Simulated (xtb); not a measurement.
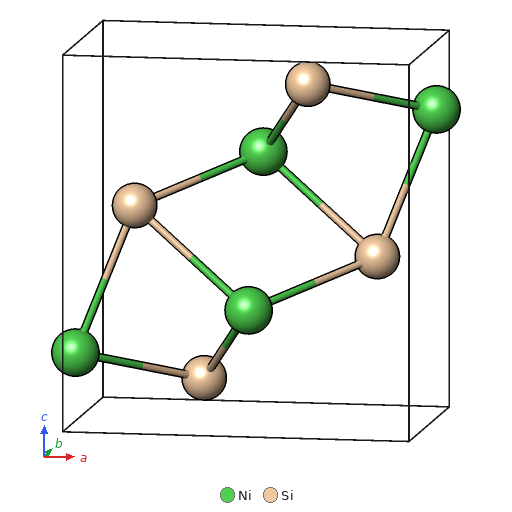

System: SiNi, space group Pnma (No. 62). The picture shows the conventional cell.

Input file:
```
SiNi
1.0
    5.1731000000      0.0000000000      0.0000000000
    0.0000000000      3.3381000000      0.0000000000
    0.0000000000      0.0000000000      5.6049000000
Ni Si
4 4
Direct
    0.9922100000      0.7500000000      0.8124800000
    0.5077900000      0.2500000000      0.3124800000
    0.4922100000      0.7500000000      0.6875200000
    0.0077900000      0.2500000000      0.1875200000
    0.6787200000      0.2500000000      0.9175000000
    0.8212800000      0.7500000000      0.4175000000
    0.1787200000      0.2500000000      0.5825000000
    0.3212800000      0.7500000000      0.0825000000
```

Run as:
```bash
xtb POSCAR --gfnff --grad
# again on the cell scaled to each volume, in the same folder, so with the first run's topology
```

How it was computed, with xtb 6.7.1: interatomic potential or force field; energies at scaled volumes of the given cell, shape and fractions fixed, counted from the fit's minimum, third-order Birch-Murnaghan fit.

method GFN-FF; potentials GFN FF.

What does the calculation give for the energy against volume? The volume takes the values 11.37, 11.61, 11.86, 12.10, 12.34, 12.58, 12.82 Å³/atom.

A third-order Birch–Murnaghan fit gives V0 = 11.84 Å³/atom, B0 = 108 GPa and B′ = 4.5. The energy is 6.79 meV/atom at volume 11.37 Å³/atom and 23.83 meV/atom at 12.82 Å³/atom; the lowest computed point is at volume 11.86 Å³/atom (0.01 meV/atom), in a single well.

```tsv
volume (Å³/atom)	energy (meV/atom)
11.37	6.79
11.61	1.50
11.86	0.01
12.10	1.86
12.34	6.55
12.58	14.02
12.82	23.83
```

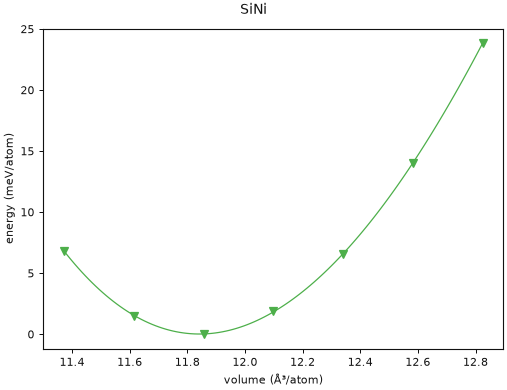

Limits of the calculation: periodic GFN-FF energy per atom depends on the supercell; shape and atomic fractions are frozen while scaling, which makes layered, chain and framework solids too stiff.

Time and hardware: the xtb run behind this took 0.43 s (wall time) on one thread of Arm Neoverse N1. The host was shared, so the time is rough.
